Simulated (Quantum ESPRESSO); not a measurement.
# Electronic-structure run of Be

Be (2 atoms in the cell), computed with Kohn-Sham DFT of a periodic cell, PBEsol, GBRV 1.5 PBEsol, no spin polarisation (Quantum ESPRESSO 7.5).

The structure derives from an entry of the Crystallography Open Database.

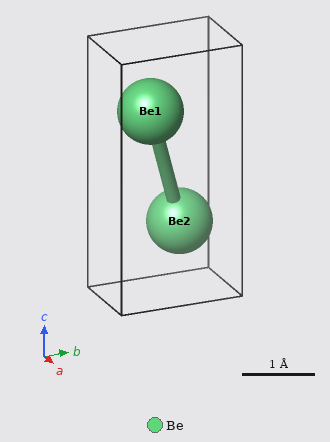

Figure 1. The input geometry (ball-and-stick view of the cell of the calculation, seen slightly off an axis; atoms are numbered from 1 in the order of the input). An atom can appear more than once, as a periodic image.

### Input
```
&CONTROL
  calculation = 'scf'
  prefix = 'pwscf'
  outdir = './tmp'
  pseudo_dir = './pseudo'
  tprnfor = .true.
  tstress = .true.
  disk_io = 'low'
/
&SYSTEM
  ibrav = 0
  celldm(1) = 8
  nat = 2
  ntyp = 1
  ecutwfc = 45
  ecutrho = 360
  nbnd = 9
  occupations = 'smearing'
  smearing = 'fd'
  degauss = 0.00367493
/
&ELECTRONS
  conv_thr = 4d-10
  electron_maxstep = 120
  mixing_beta = 0.5
/
ATOMIC_SPECIES
Be     9.0122 be_pbesol_v1.4.uspp.F.UPF
CELL_PARAMETERS alat
  0.5398238890759   0.0000000000000   0.0000000000000
 -0.2699119445380   0.4675012015169   0.0000000000000
  0.0000000000000   0.0000000000000   0.8466445469855
ATOMIC_POSITIONS crystal
Be     0.6666666667    0.3333333333    0.7500000000
Be     0.3333333333    0.6666666667    0.2500000000
K_POINTS automatic
13 13 8 0 0 0
```

### File pp_density.in
```
&INPUTPP
  prefix = 'pwscf'
  outdir = './tmp'
  filplot = 'density.dat'
  plot_num = 0
/
&PLOT
  nfile = 1
  filepp(1) = 'density.dat'
  iflag = 3
  output_format = 6
  fileout = 'density.cube'
/
```

### File pp_potential.in
```
&INPUTPP
  prefix = 'pwscf'
  outdir = './tmp'
  filplot = 'potential.dat'
  plot_num = 11
/
&PLOT
  nfile = 1
  filepp(1) = 'potential.dat'
  iflag = 3
  output_format = 6
  fileout = 'potential.cube'
/
```

### File bands.in
```
&CONTROL
  calculation = 'bands'
  prefix = 'pwscf'
  outdir = './tmp'
  pseudo_dir = './pseudo'
  disk_io = 'low'
  verbosity = 'high'
/
&SYSTEM
  ibrav = 0
  celldm(1) = 8
  nat = 2
  ntyp = 1
  ecutwfc = 45
  ecutrho = 360
  nbnd = 9
  occupations = 'smearing'
  smearing = 'fd'
  degauss = 0.00367493
/
&ELECTRONS
  conv_thr = 1d-08
  electron_maxstep = 120
  mixing_beta = 0.5
  diago_full_acc = .true.
  startingwfc = 'random'
/
ATOMIC_SPECIES
Be     9.0122 be_pbesol_v1.4.uspp.F.UPF
CELL_PARAMETERS alat
  0.5398238890759   0.0000000000000   0.0000000000000
 -0.2699119445380   0.4675012015169   0.0000000000000
  0.0000000000000   0.0000000000000   0.8466445469855
ATOMIC_POSITIONS crystal
Be     0.6666666667    0.3333333333    0.7500000000
Be     0.3333333333    0.6666666667    0.2500000000
K_POINTS crystal
60
 0.0000000000  0.0000000000  0.0000000000 1
 0.0714285714  0.0000000000  0.0000000000 1
 0.1428571429  0.0000000000  0.0000000000 1
 0.2142857143  0.0000000000  0.0000000000 1
 0.2857142857  0.0000000000  0.0000000000 1
 0.3571428571  0.0000000000  0.0000000000 1
 0.4285714286  0.0000000000  0.0000000000 1
 0.5000000000  0.0000000000  0.0000000000 1
 0.4583333333  0.0833333333  0.0000000000 1
 0.4166666667  0.1666666667  0.0000000000 1
 0.3750000000  0.2500000000  0.0000000000 1
 0.3333333333  0.3333333333  0.0000000000 1
 0.2962962963  0.2962962963  0.0000000000 1
 0.2592592593  0.2592592593  0.0000000000 1
 0.2222222222  0.2222222222  0.0000000000 1
 0.1851851852  0.1851851852  0.0000000000 1
 0.1481481481  0.1481481481  0.0000000000 1
 0.1111111111  0.1111111111  0.0000000000 1
 0.0740740741  0.0740740741  0.0000000000 1
 0.0370370370  0.0370370370  0.0000000000 1
 0.0000000000  0.0000000000  0.0000000000 1
 0.0000000000  0.0000000000  0.1250000000 1
 0.0000000000  0.0000000000  0.2500000000 1
 0.0000000000  0.0000000000  0.3750000000 1
 0.0000000000  0.0000000000  0.5000000000 1
 0.0625000000  0.0000000000  0.5000000000 1
 0.1250000000  0.0000000000  0.5000000000 1
 0.1875000000  0.0000000000  0.5000000000 1
 0.2500000000  0.0000000000  0.5000000000 1
 0.3125000000  0.0000000000  0.5000000000 1
 0.3750000000  0.0000000000  0.5000000000 1
 0.4375000000  0.0000000000  0.5000000000 1
 0.5000000000  0.0000000000  0.5000000000 1
 0.4666666667  0.0666666667  0.5000000000 1
 0.4333333333  0.1333333333  0.5000000000 1
 0.4000000000  0.2000000000  0.5000000000 1
 0.3666666667  0.2666666667  0.5000000000 1
 0.3333333333  0.3333333333  0.5000000000 1
 0.3030303030  0.3030303030  0.5000000000 1
 0.2727272727  0.2727272727  0.5000000000 1
 0.2424242424  0.2424242424  0.5000000000 1
 0.2121212121  0.2121212121  0.5000000000 1
 0.1818181818  0.1818181818  0.5000000000 1
 0.1515151515  0.1515151515  0.5000000000 1
 0.1212121212  0.1212121212  0.5000000000 1
 0.0909090909  0.0909090909  0.5000000000 1
 0.0606060606  0.0606060606  0.5000000000 1
 0.0303030303  0.0303030303  0.5000000000 1
 0.0000000000  0.0000000000  0.5000000000 1
 0.5000000000  0.0000000000  0.5000000000 1
 0.5000000000  0.0000000000  0.4000000000 1
 0.5000000000  0.0000000000  0.3000000000 1
 0.5000000000  0.0000000000  0.2000000000 1
 0.5000000000  0.0000000000  0.1000000000 1
 0.5000000000  0.0000000000  0.0000000000 1
 0.3333333333  0.3333333333  0.0000000000 1
 0.3333333333  0.3333333333  0.1250000000 1
 0.3333333333  0.3333333333  0.2500000000 1
 0.3333333333  0.3333333333  0.3750000000 1
 0.3333333333  0.3333333333  0.5000000000 1
```

Machine: 1 thread of Arm Neoverse V1, 24 GiB of memory available, shared host.

Run as:
```bash
OMP_NUM_THREADS=1 pw.x -in pw.in > pw.out
OMP_NUM_THREADS=1 pp.x -in pp_density.in > pp_density.out
OMP_NUM_THREADS=1 pp.x -in pp_potential.in > pp_potential.out
OMP_NUM_THREADS=1 pw.x -in bands.in > bands.out
```

### What the program printed
```
This program is part of the open-source Quantum ESPRESSO suite
     for quantum simulation of materials; please cite
         "P. Giannozzi et al., J. Phys.:Condens. Matter 21 395502 (2009);
         "P. Giannozzi et al., J. Phys.:Condens. Matter 29 465901 (2017);
         "P. Giannozzi et al., J. Chem. Phys. 152 154105 (2020);
          URL
     in publications or presentations arising from this work. More details at

     Message from routine setup:
     using ibrav=0 with symmetry is DISCOURAGED, use correct ibrav instead

     G-vector sticks info
     --------------------
     sticks:   dense  smooth     PW     G-vecs:    dense   smooth      PW
     Sum         463     235     85                12623     4475     857

     Using Slab Decomposition

     bravais-lattice index     =            0
     lattice parameter (alat)  =       8.0000  a.u.
     unit-cell volume          =     109.3971 (a.u.)^3
     number of atoms/cell      =            2
     number of atomic types    =            1
     number of electrons       =         8.00
     number of Kohn-Sham states=            9
     kinetic-energy cutoff     =      45.0000  Ry
     charge density cutoff     =     360.0000  Ry
     scf convergence threshold =      4.0E-10
     mixing beta               =       0.5000
     number of iterations used =            8  plain     mixing
     Exchange-correlation= SLA  PW   PSX  PSC
                           (   1   4  10   8   0   0   0)

     celldm(1)=   8.000000  celldm(2)=   0.000000  celldm(3)=   0.000000
     celldm(4)=   0.000000  celldm(5)=   0.000000  celldm(6)=   0.000000

     crystal axes: (cart. coord. in units of alat)
               a(1) = (   0.539824   0.000000   0.000000 )
               a(2) = (  -0.269912   0.467501   0.000000 )
               a(3) = (   0.000000   0.000000   0.846645 )

     reciprocal axes: (cart. coord. in units 2 pi/alat)
               b(1) = (  1.852456  1.069516 -0.000000 )
               b(2) = (  0.000000  2.139032  0.000000 )
               b(3) = (  0.000000 -0.000000  1.181133 )

     PseudoPot. # 1 for Be read from file:
     be_pbesol_v1.4.uspp.F.UPF
     Pseudo is Ultrasoft, Zval =  4.0
     Generated by new atomic code, or converted to UPF format
     Using radial grid of  769 points,  6 beta functions with:
                l(1) =   0
                l(2) =   0
                l(3) =   0
                l(4) =   1
                l(5) =   1
                l(6) =   2
     Q(r) pseudized with 10 coefficients,  rinner =    1.000   1.000   1.000
                                                       1.000   1.000

     atomic species   valence    mass     pseudopotential
     Be                4.00     9.01220     Be( 1.00)

     24 Sym. Ops., with inversion, found (12 have fractional translation)

   Cartesian axes

     site n.     atom                  positions (alat units)
         1        Be     tau(   1) = (   0.2699119   0.1558337   0.6349834  )
         2        Be     tau(   2) = (  -0.0000000   0.3116675   0.2116611  )

     number of k points=   105  Fermi-Dirac smearing, width (Ry)=  0.0037

     Number of k-points >= 100: set verbosity='high' to print them.

     Dense  grid:    12623 G-vectors     FFT dimensions: (  27,  27,  48)

     Smooth grid:     4475 G-vectors     FFT dimensions: (  20,  20,  30)

     Initial potential from superposition of free atoms

     starting charge       7.9997, renormalised to       8.0000
     Starting wfcs are   10 randomized atomic wfcs

     Self-consistent Calculation

     iteration #  1     ecut=    45.00 Ry     beta= 0.50
     Davidson diagonalization with overlap
     ethr =  1.00E-02,  avg # of iterations =  2.7

     Threshold (ethr) on eigenvalues was too large:
     Diagonalizing with lowered threshold

     Davidson diagonalization with overlap
     ethr =  2.97E-05,  avg # of iterations =  3.5

     total energy              =     -56.19815507 Ry
     estimated scf accuracy    <       0.00238313 Ry

     iteration #  2     ecut=    45.00 Ry     beta= 0.50
     Davidson diagonalization with overlap
     ethr =  2.98E-05,  avg # of iterations =  1.0

     total energy              =     -56.19805853 Ry
     estimated scf accuracy    <       0.00050967 Ry

     iteration #  3     ecut=    45.00 Ry     beta= 0.50
     Davidson diagonalization with overlap
     ethr =  6.37E-06,  avg # of iterations =  1.2

     total energy              =     -56.19807115 Ry
     estimated scf accuracy    <       0.00000049 Ry

     iteration #  4     ecut=    45.00 Ry     beta= 0.50
     Davidson diagonalization with overlap
     ethr =  6.09E-09,  avg # of iterations =  3.1

     total energy              =     -56.19807159 Ry
     estimated scf accuracy    <          2.2E-09 Ry

     iteration #  5     ecut=    45.00 Ry     beta= 0.50
     Davidson diagonalization with overlap
     ethr =  2.72E-11,  avg # of iterations =  1.7

     End of self-consistent calculation

     Number of k-points >= 100: set verbosity='high' to print the bands.

     the Fermi energy is     8.3079 ev

!    total energy              =     -56.19807159 Ry
     estimated scf accuracy    <          1.5E-10 Ry
     smearing contrib. (-TS)   =      -0.00007922 Ry
     internal energy E=F+TS    =     -56.19799237 Ry

     The total energy is F=E-TS. E is the sum of the following terms:
     one-electron contribution =     -31.15521277 Ry
     hartree contribution      =       9.22574288 Ry
     xc contribution           =      -9.92718212 Ry
     ewald contribution        =     -24.34134036 Ry

     convergence has been achieved in   5 iterations

     Forces acting on atoms (cartesian axes, Ry/au):

     atom    1 type  1   force =     0.00000000   -0.00000000    0.00000000
     atom    2 type  1   force =    -0.00000000    0.00000000    0.00000000

     Total force =     0.000000     Total SCF correction =     0.000000

     Computing stress (Cartesian axis) and pressure

          total   stress  (Ry/bohr**3)                   (kbar)     P=      -34.66
  -0.00021783  -0.00000000   0.00000000          -32.04       -0.00        0.00
  -0.00000000  -0.00021783   0.00000000           -0.00      -32.04        0.00
   0.00000000   0.00000000  -0.00027122            0.00        0.00      -39.90

=------------------------------------------------------------------------------=
   JOB DONE.
=------------------------------------------------------------------------------=
```

### File pp_density.out
```
This program is part of the open-source Quantum ESPRESSO suite
     for quantum simulation of materials; please cite
         "P. Giannozzi et al., J. Phys.:Condens. Matter 21 395502 (2009);
         "P. Giannozzi et al., J. Phys.:Condens. Matter 29 465901 (2017);
         "P. Giannozzi et al., J. Chem. Phys. 152 154105 (2020);
          URL
     in publications or presentations arising from this work. More details at

     ./tmp/pwscf.save/

     IMPORTANT: XC functional enforced from input :
     Exchange-correlation= PBESOL
                           (   1   4  10   8   0   0   0)
     Any further DFT definition will be discarded
     Please, verify this is what you really want

     G-vector sticks info
     --------------------
     sticks:   dense  smooth     PW     G-vecs:    dense   smooth      PW
     Sum         463     235     85                12623     4475     857

     Using Slab Decomposition

     Calling punch_plot, plot_num =   0
     Writing data to file  density.dat
     Reading data from file  density.dat

     Writing data to be plotted to file density.cube
     Plot Type: 3D                     Output format: Gaussian cube

=------------------------------------------------------------------------------=
   JOB DONE.
=------------------------------------------------------------------------------=
```

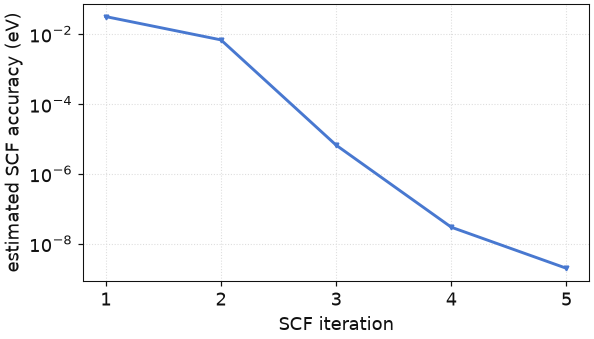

Figure 2. Convergence of the self-consistent field: estimated SCF accuracy against the iteration. The field takes 5 iterations in all.

### Key numbers

```json
{"quantity": "outcome", "value": "converged"}
{"quantity": "space group (tolerance 0.01 Å)", "value": "P6₃/mmc (194)"}
{"quantity": "electrons treated", "value": "8"}
{"quantity": "free energy", "value": "−764.6137 eV"}
{"quantity": "Fermi energy", "value": "8.308 eV"}
{"quantity": "gap on the k-point mesh", "value": "none (metallic)"}
{"quantity": "pressure", "value": "−3.47 GPa"}
{"quantity": "largest force (length of the vector)", "value": "under 0.001 eV/Å"}
{"quantity": "wall time", "value": "7.2 s"}
{"quantity": "peak memory", "value": "0.09 GiB"}
```
